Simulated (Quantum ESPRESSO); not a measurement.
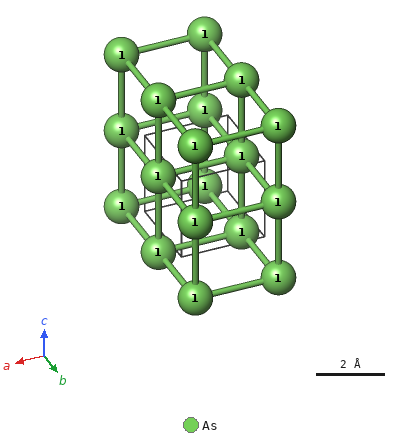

The input geometry (ball-and-stick view of the cell of the calculation, repeated 2 × 3 × 3, seen at an oblique angle; atoms are numbered from 1 in the order of the input). An atom can appear more than once, as a periodic image.

Band-structure run of As

As (1 atom in the cell), computed with Kohn-Sham DFT of a periodic cell, r2SCAN, SG15 PBE 1.2, no spin polarisation (Quantum ESPRESSO 7.5).

The structure derives from a Materials Project entry.

**Log**
```
This program is part of the open-source Quantum ESPRESSO suite
     for quantum simulation of materials; please cite
         "P. Giannozzi et al., J. Phys.:Condens. Matter 21 395502 (2009);
         "P. Giannozzi et al., J. Phys.:Condens. Matter 29 465901 (2017);
         "P. Giannozzi et al., J. Chem. Phys. 152 154105 (2020);
          URL
     in publications or presentations arising from this work. More details at

     IMPORTANT: XC functional enforced from input :
     Exchange-correlation= R2SCAN
                           (   0   0   0   0   0 497 498)
     Any further DFT definition will be discarded
     Please, verify this is what you really want

     K-points division:     npool     =       2
     Subspace diagonalization in iterative solution of the eigenvalue problem:
     a serial algorithm will be used

     G-vector sticks info
     --------------------
     sticks:   dense  smooth     PW     G-vecs:    dense   smooth      PW
     Sum         593     593    185                10635    10635    1863

     Using Slab Decomposition

     bravais-lattice index     =            0
     lattice parameter (alat)  =       5.1092  a.u.
     unit-cell volume          =     133.3716 (a.u.)^3
     number of atoms/cell      =            1
     number of atomic types    =            1
     number of electrons       =         5.00
     number of Kohn-Sham states=            7
     kinetic-energy cutoff     =      70.0000  Ry
     charge density cutoff     =     280.0000  Ry
     scf convergence threshold =      1.0E-08
     mixing beta               =       0.5000
     number of iterations used =            8  plain     mixing
     Exchange-correlation= R2SCAN
                           (   0   0   0   0   0 497 498)

     celldm(1)=   5.109218  celldm(2)=   0.000000  celldm(3)=   0.000000
     celldm(4)=   0.000000  celldm(5)=   0.000000  celldm(6)=   0.000000

     crystal axes: (cart. coord. in units of alat)
               a(1) = (   1.000000   0.000000   0.000000 )
               a(2) = (   0.000000   1.000000   0.000000 )
               a(3) = (   0.000000   0.000000   1.000000 )

     reciprocal axes: (cart. coord. in units 2 pi/alat)
               b(1) = (  1.000000  0.000000  0.000000 )
               b(2) = (  0.000000  1.000000  0.000000 )
               b(3) = (  0.000000  0.000000  1.000000 )

     PseudoPot. # 1 for As read from file:
     As_ONCV_PBE-1.2.upf
     Pseudo is Norm-conserving, Zval =  5.0
     Generated using ONCVPSP code by D. R. Hamann
     Using radial grid of  602 points,  6 beta functions with:
                l(1) =   0
                l(2) =   0
                l(3) =   1
                l(4) =   1
                l(5) =   2
                l(6) =   2

     atomic species   valence    mass     pseudopotential
     As                5.00    74.92160     As( 1.00)

     No symmetry found

   Cartesian axes

     site n.     atom                  positions (alat units)
         1        As     tau(   1) = (   0.5000000   0.5000000   0.5000000  )

     number of k points=   260  Fermi-Dirac smearing, width (Ry)=  0.0037

     Number of k-points >= 100: set verbosity='high' to print them.

     Dense  grid:    10635 G-vectors     FFT dimensions: (  27,  27,  27)

     WARNING: libxc functional with ID  497 depends
      on external parameters: check the user_guide of
      QE if you need to modify them or to check their
      default values.

     WARNING: libxc functional with ID  498 depends
      on external parameters: check the user_guide of
      QE if you need to modify them or to check their
      default values.

     Initial potential from superposition of free atoms

     starting charge       4.9680, renormalised to       5.0000
     Starting wfcs are random

     Self-consistent Calculation

     iteration #  1     ecut=    70.00 Ry     beta= 0.50
     Davidson diagonalization with overlap
     ethr =  1.00E-02,  avg # of iterations =  7.1

     Threshold (ethr) on eigenvalues was too large:
     Diagonalizing with lowered threshold

     Davidson diagonalization with overlap
     ethr =  2.46E-04,  avg # of iterations =  1.9

     total energy              =     -12.66590451 Ry
     estimated scf accuracy    <       0.01223415 Ry

     iteration #  2     ecut=    70.00 Ry     beta= 0.50
     Davidson diagonalization with overlap
     ethr =  2.45E-04,  avg # of iterations =  1.0

     total energy              =     -12.67074084 Ry
     estimated scf accuracy    <       0.00313258 Ry

     iteration #  3     ecut=    70.00 Ry     beta= 0.50
     Davidson diagonalization with overlap
     ethr =  6.27E-05,  avg # of iterations =  1.9

     total energy              =     -12.67111318 Ry
     estimated scf accuracy    <       0.00002488 Ry

     iteration #  4     ecut=    70.00 Ry     beta= 0.50
     Davidson diagonalization with overlap
     c_bands:  1 eigenvalues not converged
     c_bands:  1 eigenvalues not converged
     c_bands:  1 eigenvalues not converged
     ethr =  4.98E-07,  avg # of iterations =  4.2

     total energy              =     -12.67112357 Ry
     estimated scf accuracy    <       0.00001540 Ry

     iteration #  5     ecut=    70.00 Ry     beta= 0.50
     Davidson diagonalization with overlap
     c_bands:  1 eigenvalues not converged
     ethr =  3.08E-07,  avg # of iterations =  2.1

     total energy              =     -12.67112600 Ry
     estimated scf accuracy    <       0.00000122 Ry

     iteration #  6     ecut=    70.00 Ry     beta= 0.50
     Davidson diagonalization with overlap
     ethr =  2.44E-08,  avg # of iterations =  1.1

     total energy              =     -12.67112607 Ry
     estimated scf accuracy    <       0.00000002 Ry

     iteration #  7     ecut=    70.00 Ry     beta= 0.50
     Davidson diagonalization with overlap
     ethr =  4.44E-10,  avg # of iterations =  2.0

     End of self-consistent calculation

     Number of k-points >= 100: set verbosity='high' to print the bands.

     the Fermi energy is     8.1809 ev

!    total energy              =     -12.67112608 Ry
     estimated scf accuracy    <          6.1E-10 Ry
     smearing contrib. (-TS)   =      -0.00052174 Ry
     internal energy E=F+TS    =     -12.67060433 Ry

     The total energy is F=E-TS. E is the sum of the following terms:
     one-electron contribution =       3.86283054 Ry
     hartree contribution      =       0.50391654 Ry
     xc contribution           =      -3.15412375 Ry
     ewald contribution        =     -13.88322766 Ry

     convergence has been achieved in   7 iterations

     Forces acting on atoms (cartesian axes, Ry/au):

     atom    1 type  1   force =     0.00000000    0.00000000    0.00000000

     Total force =     0.000000     Total SCF correction =     0.000001

     Computing stress (Cartesian axis) and pressure

          total   stress  (Ry/bohr**3)                   (kbar)     P=       35.36
   0.00024035  -0.00000000   0.00000000           35.36       -0.00        0.00
  -0.00000000   0.00024034   0.00000000           -0.00       35.36        0.00
   0.00000000   0.00000000   0.00024036            0.00        0.00       35.36

=------------------------------------------------------------------------------=
   JOB DONE.
=------------------------------------------------------------------------------=
```

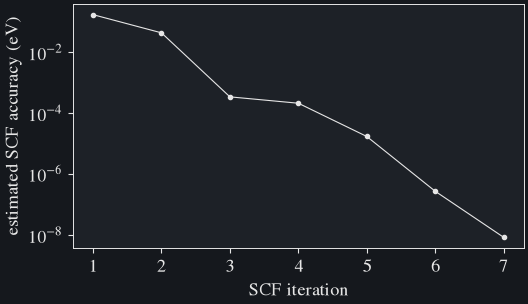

Convergence of the self-consistent field: estimated SCF accuracy against the iteration. The field takes 7 iterations in all.

This output came from the following input.

**Input**
```
&CONTROL
  calculation = 'scf'
  prefix = 'pwscf'
  outdir = './tmp'
  pseudo_dir = './pseudo'
  tprnfor = .true.
  tstress = .true.
  disk_io = 'low'
/
&SYSTEM
  ibrav = 0
  nat = 1
  ntyp = 1
  ecutwfc = 70
  nbnd = 7
  input_dft = 'r2scan'
  occupations = 'smearing'
  smearing = 'fd'
  degauss = 0.00367493
  nosym = .true.
/
&ELECTRONS
  conv_thr = 1d-08
  electron_maxstep = 120
  mixing_beta = 0.5
/
ATOMIC_SPECIES
As    74.9216 As_ONCV_PBE-1.2.upf
CELL_PARAMETERS angstrom
   2.7036817444    0.0000000000    0.0000000000
   0.0000000000    2.7036817444    0.0000000000
   0.0000000000    0.0000000000    2.7036817444
ATOMIC_POSITIONS crystal
As     0.5000000000    0.5000000000    0.5000000000
K_POINTS automatic
8 8 8 0 0 0
```

**File bands.in**
```
&CONTROL
  calculation = 'bands'
  prefix = 'pwscf'
  outdir = './tmp'
  pseudo_dir = './pseudo'
  disk_io = 'low'
  verbosity = 'high'
/
&SYSTEM
  ibrav = 0
  nat = 1
  ntyp = 1
  ecutwfc = 70
  nbnd = 7
  input_dft = 'r2scan'
  occupations = 'smearing'
  smearing = 'fd'
  degauss = 0.00367493
  nosym = .true.
/
&ELECTRONS
  conv_thr = 1d-08
  electron_maxstep = 120
  mixing_beta = 0.5
  diago_full_acc = .true.
  startingwfc = 'random'
/
ATOMIC_SPECIES
As    74.9216 As_ONCV_PBE-1.2.upf
CELL_PARAMETERS angstrom
   2.7036817444    0.0000000000    0.0000000000
   0.0000000000    2.7036817444    0.0000000000
   0.0000000000    0.0000000000    2.7036817444
ATOMIC_POSITIONS crystal
As     0.5000000000    0.5000000000    0.5000000000
K_POINTS crystal
60
 0.0000000000  0.0000000000  0.0000000000 1
 0.0000000000  0.0714285714  0.0000000000 1
 0.0000000000  0.1428571429  0.0000000000 1
 0.0000000000  0.2142857143  0.0000000000 1
 0.0000000000  0.2857142857  0.0000000000 1
 0.0000000000  0.3571428571  0.0000000000 1
 0.0000000000  0.4285714286  0.0000000000 1
 0.0000000000  0.5000000000  0.0000000000 1
 0.0714285714  0.5000000000  0.0000000000 1
 0.1428571429  0.5000000000  0.0000000000 1
 0.2142857143  0.5000000000  0.0000000000 1
 0.2857142857  0.5000000000  0.0000000000 1
 0.3571428571  0.5000000000  0.0000000000 1
 0.4285714286  0.5000000000  0.0000000000 1
 0.5000000000  0.5000000000  0.0000000000 1
 0.4545454545  0.4545454545  0.0000000000 1
 0.4090909091  0.4090909091  0.0000000000 1
 0.3636363636  0.3636363636  0.0000000000 1
 0.3181818182  0.3181818182  0.0000000000 1
 0.2727272727  0.2727272727  0.0000000000 1
 0.2272727273  0.2272727273  0.0000000000 1
 0.1818181818  0.1818181818  0.0000000000 1
 0.1363636364  0.1363636364  0.0000000000 1
 0.0909090909  0.0909090909  0.0000000000 1
 0.0454545455  0.0454545455  0.0000000000 1
 0.0000000000  0.0000000000  0.0000000000 1
 0.0357142857  0.0357142857  0.0357142857 1
 0.0714285714  0.0714285714  0.0714285714 1
 0.1071428571  0.1071428571  0.1071428571 1
 0.1428571429  0.1428571429  0.1428571429 1
 0.1785714286  0.1785714286  0.1785714286 1
 0.2142857143  0.2142857143  0.2142857143 1
 0.2500000000  0.2500000000  0.2500000000 1
 0.2857142857  0.2857142857  0.2857142857 1
 0.3214285714  0.3214285714  0.3214285714 1
 0.3571428571  0.3571428571  0.3571428571 1
 0.3928571429  0.3928571429  0.3928571429 1
 0.4285714286  0.4285714286  0.4285714286 1
 0.4642857143  0.4642857143  0.4642857143 1
 0.5000000000  0.5000000000  0.5000000000 1
 0.4545454545  0.5000000000  0.4545454545 1
 0.4090909091  0.5000000000  0.4090909091 1
 0.3636363636  0.5000000000  0.3636363636 1
 0.3181818182  0.5000000000  0.3181818182 1
 0.2727272727  0.5000000000  0.2727272727 1
 0.2272727273  0.5000000000  0.2272727273 1
 0.1818181818  0.5000000000  0.1818181818 1
 0.1363636364  0.5000000000  0.1363636364 1
 0.0909090909  0.5000000000  0.0909090909 1
 0.0454545455  0.5000000000  0.0454545455 1
 0.0000000000  0.5000000000  0.0000000000 1
 0.5000000000  0.5000000000  0.0000000000 1
 0.5000000000  0.5000000000  0.0625000000 1
 0.5000000000  0.5000000000  0.1250000000 1
 0.5000000000  0.5000000000  0.1875000000 1
 0.5000000000  0.5000000000  0.2500000000 1
 0.5000000000  0.5000000000  0.3125000000 1
 0.5000000000  0.5000000000  0.3750000000 1
 0.5000000000  0.5000000000  0.4375000000 1
 0.5000000000  0.5000000000  0.5000000000 1
```

Command:
```bash
OMP_NUM_THREADS=1 mpirun -n 2 pw.x -nk 2 -in pw.in > pw.out
OMP_NUM_THREADS=1 mpirun -n 2 pw.x -nk 2 -in bands.in > bands.out
```

**Summary**

```tsv
quantity	value
outcome	converged
space group (tolerance 0.01 Å)	Pm-3m (221)
electrons treated	5
free energy	−172.3995 eV
Fermi energy	8.181 eV
gap on the k-point mesh	none (metallic)
pressure	3.54 GPa
largest force (length of the vector)	under 0.001 eV/Å
hardware	2 threads of Arm Neoverse V2, 24 GiB of memory available, shared host
wall time	43 s (CPU time 85 s)
peak memory	0.18 GiB
```

**Notes**

Further notes kept with the run: potentials made for another functional. Points of doubt noted for this run: potentials made for another functional.
